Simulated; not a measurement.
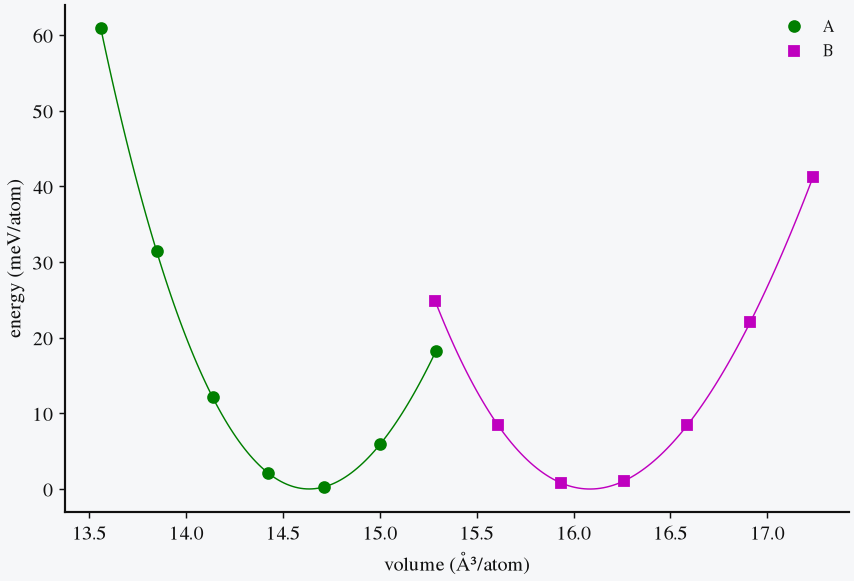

The figure compares two calculations of the energy against volume, each curve from its own zero. The first is for TiPt, space group Pm-3m (No. 221).

The cell holds 2 atoms.

Computed with an electronic-structure code: plane-wave DFT, no spin polarisation; energies at scaled volumes of the given cell, shape and fractions fixed, counted from the fit's minimum, third-order Birch-Murnaghan fit. Level: PBE.

- k mesh: 8×8×8
- occupations: Fermi–Dirac
- smearing width: 0.05 eV
- potentials: built-in PAW
- wave cutoff: 420 eV
- density cutoff: 1680 eV

In the second, Pt is replaced by Ru on all its sites, which gives TiRu in the same structure. The second calculation uses k mesh 9×9×9.

**Which of A and B is the second calculation, and what did the change do?**

A. The equilibrium volume falls from 16.09 to 14.63 Å³/atom (−9.1 %) and the bulk modulus rises from 182 to 216 GPa (+19 %).

For TiPt, limits of the calculation: spin-orbit coupling left out, heavy elements.

V0 and the bulk modulus come from third-order Birch–Murnaghan fits.

Run times: of two timed runs behind this (PBE equation of state; inputs of 2 atoms), the shorter took 5.8 s of wall time and the longer 6.5 s, on 2 threads of Arm Neoverse V2 or Intel Xeon Platinum 8259CL (Skylake/Cascade Lake). The hosts were shared, so the times are rough. The program was a development build.
